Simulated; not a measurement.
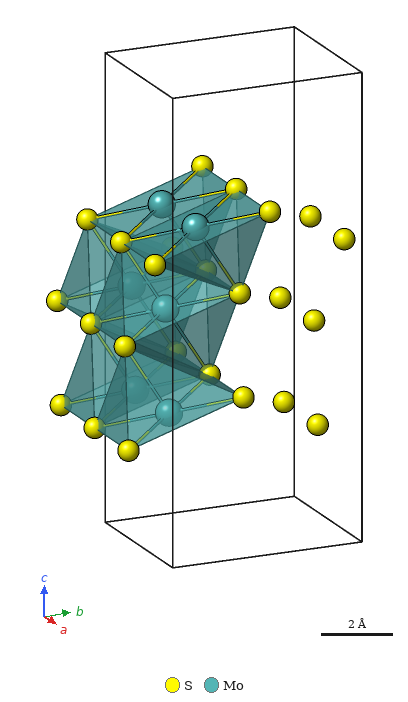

Fig. 1: The starting structure (polyhedral view of the 2 × 1 repeat of the cell, with the vacuum cut short, seen slightly off an axis; polyhedra are completed across the faces of the cell). An atom can appear more than once, as a periodic image.

**Geometry relaxation, with input and output: MoS₂ (part 1 of 3)**

MoS₂ (slab, 9 atoms in the cell), computed with DFT PBEsol, scalar-relativistic, plane waves, PAW, no spin polarisation.

The structure derives from an entry of the Crystallography Open Database. The input holds or restrains some coordinates. It belongs to a series of runs on one base structure; here: clean slab, lower half held.

### The input
```yaml
crystal:
  lattice:
    - [3.1204068985, 0.0, 0.0]
    - [-1.5602034492, 6.1523257957, 0.0]
    - [0.0, 0.0, 23.6597815141]
  atoms:
    - { symbol: S, position: [0.8927216587, 0.7854433174, 0.359259446] }
    - { symbol: Mo, position: [0.5321553929, 0.0643107859, 0.3870137636] }
    - { symbol: S, position: [0.1715891272, 0.3431782543, 0.4147680811] }
    - { symbol: S, position: [0.4248770516, 0.8497541032, 0.4722456824] }
    - { symbol: Mo, position: [0.0643107859, 0.1286215717, 0.5] }
    - { symbol: S, position: [0.7037445201, 0.4074890402, 0.5277543176] }
    - { symbol: S, position: [0.9570324445, 0.9140648891, 0.5852319189] }
    - { symbol: Mo, position: [0.5964661788, 0.1929323576, 0.6129862364] }
    - { symbol: S, position: [0.235899913, 0.471799826, 0.640740554] }
basis:
  ecutwfc: 420
kpoints:
  mp_grid: { grid: [10, 5, 1] }
hamiltonian:
  xc: pbesol
scf:
  occupations: { method: gaussian, width: 0.1 }
output:
  forces: true
  eigenvalues: true
  write_density: true
  write_potential: true
  elf: true
  volumetric_format: npy
relax:
  adjacent_minimum: "off"
  f_tol: 0.03
  max_steps: 70
  constraints: [{ sites: [0, 1, 2, 3] }]
efield:
  axis: 3
  dipole_correction: true
  ramp_width: 0.04
```

Machine: 4 threads of Intel Xeon @ 2.50GHz (Skylake/Cascade Lake), 32 GiB of memory available, shared host.

Launch command:
```bash
dft run input.yaml --threads 4 --pin off --max-ram 10240MiB --backend cpu --events-out ev --progress --plain --runs-dir out
```

### The program's output
```
Warning: crystal.symmetry: narrowed to the stabiliser of the k-point mesh — unitary ops 2 → 1; excluded 1 operation that carries a point of the 10×5×1 mesh (shift [0, 0, 0]) off the mesh (the run samples exactly the mesh kpoints.mp_grid names, as under crystal.symmetry.detect: false, and its converged state has the mesh's symmetry, not the crystal's; ε∞, the Born charges and the force constants of a linear response (`dielectric:` by the response, `phonons.method: dfpt`) are averaged over those of the crystal's operations that the state keeps within a tolerance, where `mesh_tensors`, `unaveraged_element` or `gamma_mean_max_change_ev_ang2` stands beside them; a row that `dielectric.field_direction` solves alone is averaged likewise, with nothing beside; a Γ-centred mesh of equal divisions is mapped onto itself by every operation and keeps the whole group, as does a half-shifted one under kpoints.further_shifts: images)
Engine: dft, x86_64-unknown-linux-gnu
Pseudopotentials: kind: paw
Pseudopotential: S, paw, valence charge 6, recommended cutoff 420 eV (normal), S.paw
Pseudopotential: Mo, paw, valence charge 14, recommended cutoff 420 eV (normal), Mo.paw
Functional definition: PBEsol
  exchange = pbesol_x
  correlation = pbesol_c
Crystal: 9 atoms, lattice volume = 454.215 Å³
Basis set: ecut = 420 eV, 8891 PW (Γ), exchange–correlation on 48×90×320 points (8 copies of the dense FFT grid, shifted against one another)
Bands: 48, of which v1, the nominal top of the filled ones, is band 39 counted from 1 (38 counted from 0)
Symmetry: 1 space group operations
k-points: 26 of 50 (time reversal used)
Non-local potential: S, projectors of the file, l = 0: 2, l = 1: 2, l = 2: 2
Non-local potential: Mo, projectors of the file, l = 0: 3, l = 1: 2, l = 2: 2, l = 3: 1
PAW form: soft (Blöchl's): semilocal exchange-correlation on the pseudo side does not see the compensation charge
PAW frozen core: S, regenerated for the run's functional, and the local potential with it (the file was generated under x = pbe(κ = 0.804, μ = 0.2195149727645171), c = pbe(β = 0.06672455060314922))
PAW frozen core: Mo, regenerated for the run's functional, and the local potential with it (the file was generated under x = pbe(κ = 0.804, μ = 0.2195149727645171), c = pbe(β = 0.06672455060314922))
PAW one-centre angular grid: S, 110 points (default); XC on 64 Gauss nodes
PAW one-centre angular grid: Mo, 590 points (default); XC on 64 Gauss nodes
Initial density: superposition of atomic densities (neutral atoms: chi_scale 0, normalization atom), corrected by the library's trained network
Initial wavefunctions: pseudopotential atomic-orbital guess
Functional: x = pbesol(κ = 0.804, μ = 0.12345679012345678), c = pbesol(β = 0.046)
SCF iter   1: F=—  HF=-20005.200663 eV  |F-HF|=—  |Δ(HF+E_count)|=         —  Δρ=6.21e-3  dr2=2.00e-1  ethr=1.77e-3  p=0.000 e·Å  D=1.99e-11 V/Å  ΔV_dip=-0.00 eV  dr2_dipole=1.47e-7  V_vac-E_F(+/−)=4.50/4.50 eV  ⟨swp⟩=8.9  Hψ=6055  notcnv=0
efield: sawtooth ramp at fractional position 0.9800 (placed from the atoms, in the widest stretch of the axis that holds none; the zero of the levels goes with the place), width 0.0400; the density the first Hamiltonian is built on has a dipole p = 0.000 e·Å; the dipole correction subtracts the counter field D = 1.99e-11 V/Å, which shifts the + side's vacuum level by -0.00 eV against the − side's; the planar-averaged density in the ramp window peaks in size at 6.0e-6 e/Å³
preconditioner: auto → LDOS  [metal: Δε(μ)=0.044 eV  Ē_g=6.868 eV  σ=0.100 eV  W_gap=0.24  n_scr=40 (ndim 8)  ℏωp=12.8 eV  f_vac=0.596  D(μ)=7.01/eV (n_scr^D=30)  β→1.0]
SCF iter   2: F=—  HF=-20005.165868 eV  |F-HF|=—  |Δ(HF+E_count)|=   3.48e-2  Δρ=2.97e-3  dr2=4.42e-2  ethr=2.56e-4  p=-0.000 e·Å  D=-1.13e-5 V/Å  ΔV_dip=0.00 eV  dr2_dipole=1.18e-6  V_vac-E_F(+/−)=4.88/4.88 eV  ⟨swp⟩=2.2  Hψ=2387  notcnv=0  defer=23
SCF iter   3: F=—  HF=-20005.160578 eV  |F-HF|=—  |Δ(HF+E_count)|=   5.29e-3  Δρ=9.75e-4  dr2=8.47e-3  ethr=5.67e-5  p=0.000 e·Å  D=9.28e-6 V/Å  ΔV_dip=-0.00 eV  dr2_dipole=2.97e-8  V_vac-E_F(+/−)=4.83/4.83 eV  ⟨swp⟩=2.0  Hψ=1933  notcnv=0  defer=23
SCF iter   4: F=—  HF=-20005.159411 eV  |F-HF|=—  |Δ(HF+E_count)|=   1.17e-3  Δρ=3.07e-4  dr2=8.69e-4  ethr=1.09e-5  p=-0.000 e·Å  D=-1.47e-7 V/Å  ΔV_dip=0.00 eV  dr2_dipole=2.20e-10  V_vac-E_F(+/−)=4.87/4.87 eV  ⟨swp⟩=2.1  Hψ=1819  notcnv=0  defer=23
SCF iter   5: F=—  HF=-20005.159299 eV  |F-HF|=—  |Δ(HF+E_count)|=   1.12e-4  Δρ=9.94e-5  dr2=9.40e-5  ethr=1.11e-6  p=0.000 e·Å  D=2.15e-6 V/Å  ΔV_dip=-0.00 eV  dr2_dipole=3.76e-11  V_vac-E_F(+/−)=4.88/4.88 eV  ⟨swp⟩=2.2  Hψ=1959  notcnv=0  defer=23
SCF iter   6: F=-20005.159302 eV  HF=-20005.159304 eV  |F-HF|=2.08e-6  |Δ(HF+E_count)|=   4.97e-6  Δρ=2.52e-5  dr2=5.98e-6  ethr=2.88e-8  p=-0.000 e·Å  D=-3.12e-7 V/Å  ΔV_dip=0.00 eV  dr2_dipole=8.55e-11  V_vac-E_F(+/−)=4.89/4.89 eV  ⟨swp⟩=19.8  Hψ=14032  notcnv=0
SCF 1 converged in 6 iterations: F = -20005.159302 eV  dr2 = 5.98e-6
  Residual-converged pass: ⟨swp⟩=1.0  Hψ=1353  notcnv=0  max |occ|·‖R‖ = 7.1e-9 eV (tolerance 1.0e-8 eV)  dr2=5.98e-6  dr2_onsite=7.15e-8  max |Δocc| = 9.0e-11
  greatest PAW one-centre occupation: 0.999 electrons in one spin orbital (limit 2), on the Mo atom at site 4 (counted from 0), in its partial waves of l = 0
relax step   1: F+E_penalty+E_count = -20005.15930187 eV  Δ(F+E_penalty+E_count) = +0.000e0 eV  max|allowed force component| = 2.682e0 eV/Å  Δτ_max = 0.0000 Å  (6 SCF iters, dr2 threshold 2.25e-5 eV, accepted)
Initial density: handed on by an earlier stage of this run
Initial wavefunctions: those handed on with the density
iter 1 solved again at ethr=1.61e-3 eV; its pass at ethr=3.10e-3 eV (dr2=1.25e0 eV) is discarded
SCF iter   1: F=—  HF=-20005.931943 eV  |F-HF|=—  |Δ(HF+E_count)|=         —  Δρ=8.89e-3  dr2=1.29e0  ethr=1.61e-3  p=-0.000 e·Å  D=-2.93e-7 V/Å  ΔV_dip=0.00 eV  dr2_dipole=3.94e-1  V_vac-E_F(+/−)=4.90/4.90 eV  ⟨swp⟩=1.0  Hψ=4609  notcnv=0  defer=30
efield: sawtooth ramp at fractional position 0.9800 (handed on by an earlier solve), width 0.0400; the density the first Hamiltonian is built on has a dipole p = -0.000 e·Å; the dipole correction subtracts the counter field D = -2.93e-7 V/Å, which shifts the + side's vacuum level by +0.00 eV against the − side's; the planar-averaged density in the ramp window peaks in size at 6.6e-7 e/Å³
preconditioner: auto → LDOS  [metal: Δε(μ)=0.005 eV  Ē_g=7.036 eV  σ=0.100 eV  W_gap=0.03  n_scr=40 (ndim 8)  ℏωp=12.8 eV  f_vac=0.598  D(μ)=6.11/eV (n_scr^D=28)  β→1.0]
SCF iter   2: F=—  HF=-20005.880786 eV  |F-HF|=—  |Δ(HF+E_count)|=   5.12e-2  Δρ=4.95e-3  dr2=3.80e-1  ethr=1.61e-3  p=-0.053 e·Å  D=-2.10e-2 V/Å  ΔV_dip=0.50 eV  dr2_dipole=8.60e-2  V_vac-E_F(+/−)=5.31/4.81 eV  ⟨swp⟩=2.3  Hψ=1796  notcnv=0  defer=30
SCF iter   3: F=—  HF=-20005.852181 eV  |F-HF|=—  |Δ(HF+E_count)|=   2.86e-2  Δρ=1.61e-3  dr2=7.10e-2  ethr=4.87e-4  p=-0.035 e·Å  D=-1.38e-2 V/Å  ΔV_dip=0.33 eV  dr2_dipole=1.96e-2  V_vac-E_F(+/−)=5.18/4.85 eV  ⟨swp⟩=2.3  Hψ=1972  notcnv=0  defer=30
SCF iter   4: F=—  HF=-20005.849481 eV  |F-HF|=—  |Δ(HF+E_count)|=   2.70e-3  Δρ=6.60e-4  dr2=1.11e-2  ethr=9.11e-5  p=-0.039 e·Å  D=-1.56e-2 V/Å  ΔV_dip=0.37 eV  dr2_dipole=2.87e-3  V_vac-E_F(+/−)=5.22/4.85 eV  ⟨swp⟩=1.6  Hψ=1481  notcnv=0  defer=30
SCF iter   5: F=—  HF=-20005.849089 eV  |F-HF|=—  |Δ(HF+E_count)|=   3.92e-4  Δρ=2.68e-4  dr2=1.05e-3  ethr=1.42e-5  p=-0.040 e·Å  D=-1.59e-2 V/Å  ΔV_dip=0.38 eV  dr2_dipole=1.50e-4  V_vac-E_F(+/−)=5.23/4.85 eV  ⟨swp⟩=1.8  Hψ=1486  notcnv=0  defer=30
SCF iter   6: F=-20005.849017 eV  HF=-20005.849090 eV  |F-HF|=7.37e-5  |Δ(HF+E_count)|=   1.50e-6  Δρ=8.71e-5  dr2=8.96e-5  ethr=1.28e-7  p=-0.040 e·Å  D=-1.60e-2 V/Å  ΔV_dip=0.38 eV  dr2_dipole=8.53e-6  V_vac-E_F(+/−)=5.23/4.85 eV  ⟨swp⟩=21.6  Hψ=14491  notcnv=0
SCF 2 converged in 6 iterations: F = -20005.849017 eV  dr2 = 8.96e-5
  greatest PAW one-centre occupation: 0.999 electrons in one spin orbital (limit 2), on the Mo atom at site 7 (counted from 0), in its partial waves of l = 0
relax step   2: F+E_penalty+E_count = -20005.84901669 eV  Δ(F+E_penalty+E_count) = -6.897e-1 eV  max|allowed force component| = 1.129e0 eV/Å  Δτ_max = 0.1947 Å  (6 SCF iters, dr2 threshold 1.00e-4 eV, accepted)
iter 1 solved again at ethr=2.87e-4 eV; its pass at ethr=3.10e-3 eV (dr2=2.24e-1 eV) is discarded
SCF iter   1: F=—  HF=-20006.188737 eV  |F-HF|=—  |Δ(HF+E_count)|=         —  Δρ=7.63e-3  dr2=2.20e-1  ethr=2.87e-4  p=-0.040 e·Å  D=-1.60e-2 V/Å  ΔV_dip=0.38 eV  dr2_dipole=4.22e-3  V_vac-E_F(+/−)=5.22/4.84 eV  ⟨swp⟩=2.0  Hψ=4967  notcnv=0  defer=38
efield: sawtooth ramp at fractional position 0.9800 (handed on by an earlier solve), width 0.0400; the density the first Hamiltonian is built on has a dipole p = -0.040 e·Å; the dipole correction subtracts the counter field D = -1.60e-2 V/Å, which shifts the + side's vacuum level by +0.38 eV against the − side's; the planar-averaged density in the ramp window peaks in size at 2.9e-6 e/Å³
preconditioner: auto → LDOS  [metal: Δε(μ)=0.051 eV  Ē_g=7.097 eV  σ=0.100 eV  W_gap=0.28  n_scr=40 (ndim 8)  ℏωp=12.8 eV  f_vac=0.597  D(μ)=4.65/eV (n_scr^D=24)  β→1.0]
SCF iter   2: F=—  HF=-20006.185313 eV  |F-HF|=—  |Δ(HF+E_count)|=   3.42e-3  Δρ=4.52e-3  dr2=2.27e-1  ethr=2.82e-4  p=-0.102 e·Å  D=-4.05e-2 V/Å  ΔV_dip=0.96 eV  dr2_dipole=1.51e-2  V_vac-E_F(+/−)=5.79/4.83 eV  ⟨swp⟩=3.0  Hψ=2525  notcnv=0  defer=38
SCF iter   3: F=—  HF=-20006.134248 eV  |F-HF|=—  |Δ(HF+E_count)|=   5.11e-2  Δρ=1.26e-3  dr2=2.49e-2  ethr=2.82e-4  p=-0.055 e·Å  D=-2.20e-2 V/Å  ΔV_dip=0.52 eV  dr2_dipole=2.13e-3  V_vac-E_F(+/−)=5.37/4.84 eV  ⟨swp⟩=2.9  Hψ=2333  notcnv=0  defer=38
SCF iter   4: F=—  HF=-20006.129393 eV  |F-HF|=—  |Δ(HF+E_count)|=   4.86e-3  Δρ=2.95e-4  dr2=5.54e-4  ethr=3.19e-5  p=-0.066 e·Å  D=-2.62e-2 V/Å  ΔV_dip=0.62 eV  dr2_dipole=1.96e-5  V_vac-E_F(+/−)=5.46/4.84 eV  ⟨swp⟩=2.0  Hψ=1913  notcnv=0  defer=38
SCF iter   5: F=—  HF=-20006.129277 eV  |F-HF|=—  |Δ(HF+E_count)|=   1.16e-4  Δρ=8.26e-5  dr2=5.30e-5  ethr=7.11e-7  p=-0.066 e·Å  D=-2.63e-2 V/Å  ΔV_dip=0.62 eV  dr2_dipole=4.78e-6  V_vac-E_F(+/−)=5.47/4.85 eV  ⟨swp⟩=2.5  Hψ=2198  notcnv=0  defer=38
SCF iter   6: F=-20006.129275 eV  HF=-20006.129280 eV  |F-HF|=4.74e-6  |Δ(HF+E_count)|=   2.63e-6  Δρ=3.60e-5  dr2=1.08e-5  ethr=6.79e-8  p=-0.066 e·Å  D=-2.64e-2 V/Å  ΔV_dip=0.63 eV  dr2_dipole=4.56e-7  V_vac-E_F(+/−)=5.47/4.85 eV  ⟨swp⟩=22.5  Hψ=13878  notcnv=0
SCF 3 converged in 6 iterations: F = -20006.129275 eV  dr2 = 1.08e-5
  Residual-converged pass: ⟨swp⟩=1.0  Hψ=1352  notcnv=0  max |occ|·‖R‖ = 7.1e-9 eV (tolerance 1.0e-8 eV)  dr2=1.08e-5  dr2_onsite=1.58e-7  max |Δocc| = 9.8e-11
relax step   3: F+E_penalty+E_count = -20006.12927491 eV  Δ(F+E_penalty+E_count) = -2.803e-1 eV  max|allowed force component| = 8.934e-1 eV/Å  Δτ_max = 0.1950 Å  (6 SCF iters, dr2 threshold 7.97e-5 eV, accepted)
SCF iter   1: F=—  HF=-20006.228667 eV  |F-HF|=—  |Δ(HF+E_count)|=         —  Δρ=3.01e-3  dr2=6.25e-2  ethr=1.56e-3  p=-0.066 e·Å  D=-2.64e-2 V/Å  ΔV_dip=0.63 eV  dr2_dipole=1.87e-3  V_vac-E_F(+/−)=5.48/4.85 eV  ⟨swp⟩=4.1  Hψ=2762  notcnv=0  defer=32
efield: sawtooth ramp at fractional position 0.9800 (handed on by an earlier solve), width 0.0400; the density the first Hamiltonian is built on has a dipole p = -0.066 e·Å; the dipole correction subtracts the counter field D = -2.64e-2 V/Å, which shifts the + side's vacuum level by +0.63 eV against the − side's; the planar-averaged density in the ramp window peaks in size at 1.8e-6 e/Å³
preconditioner: auto → LDOS  [metal: Δε(μ)=0.049 eV  Ē_g=7.095 eV  σ=0.100 eV  W_gap=0.27  n_scr=40 (ndim 8)  ℏωp=12.8 eV  f_vac=0.595  D(μ)=4.43/eV (n_scr^D=24)  β→1.0]
SCF iter   2: F=—  HF=-20006.227229 eV  |F-HF|=—  |Δ(HF+E_count)|=   1.44e-3  Δρ=2.08e-3  dr2=6.98e-2  ethr=8.02e-5  p=-0.077 e·Å  D=-3.06e-2 V/Å  ΔV_dip=0.72 eV  dr2_dipole=3.50e-3  V_vac-E_F(+/−)=5.58/4.86 eV  ⟨swp⟩=3.0  Hψ=2787  notcnv=0  defer=32
SCF iter   3: F=—  HF=-20006.214425 eV  |F-HF|=—  |Δ(HF+E_count)|=   1.28e-2  Δρ=6.29e-4  dr2=4.27e-3  ethr=8.02e-5  p=-0.066 e·Å  D=-2.64e-2 V/Å  ΔV_dip=0.62 eV  dr2_dipole=3.00e-5  V_vac-E_F(+/−)=5.48/4.85 eV  ⟨swp⟩=2.0  Hψ=1805  notcnv=0  defer=32
SCF iter   4: F=—  HF=-20006.213334 eV  |F-HF|=—  |Δ(HF+E_count)|=   1.09e-3  Δρ=1.68e-4  dr2=3.41e-4  ethr=5.48e-6  p=-0.069 e·Å  D=-2.77e-2 V/Å  ΔV_dip=0.65 eV  dr2_dipole=1.25e-5  V_vac-E_F(+/−)=5.50/4.85 eV  ⟨swp⟩=2.5  Hψ=2253  notcnv=0  defer=32
SCF iter   5: F=-20006.213248 eV  HF=-20006.213268 eV  |F-HF|=2.02e-5  |Δ(HF+E_count)|=   6.62e-5  Δρ=4.67e-5  dr2=2.69e-5  ethr=1.28e-7  p=-0.069 e·Å  D=-2.75e-2 V/Å  ΔV_dip=0.65 eV  dr2_dipole=1.68e-6  V_vac-E_F(+/−)=5.50/4.85 eV  ⟨swp⟩=19.8  Hψ=14444  notcnv=0
SCF 4 converged in 5 iterations: F = -20006.213248 eV  dr2 = 2.69e-5
relax step   4: F+E_penalty+E_count = -20006.21324777 eV  Δ(F+E_penalty+E_count) = -8.397e-2 eV  max|allowed force component| = 6.993e-1 eV/Å  Δτ_max = 0.2000 Å  (5 SCF iters, dr2 threshold 1.00e-4 eV, accepted)
```
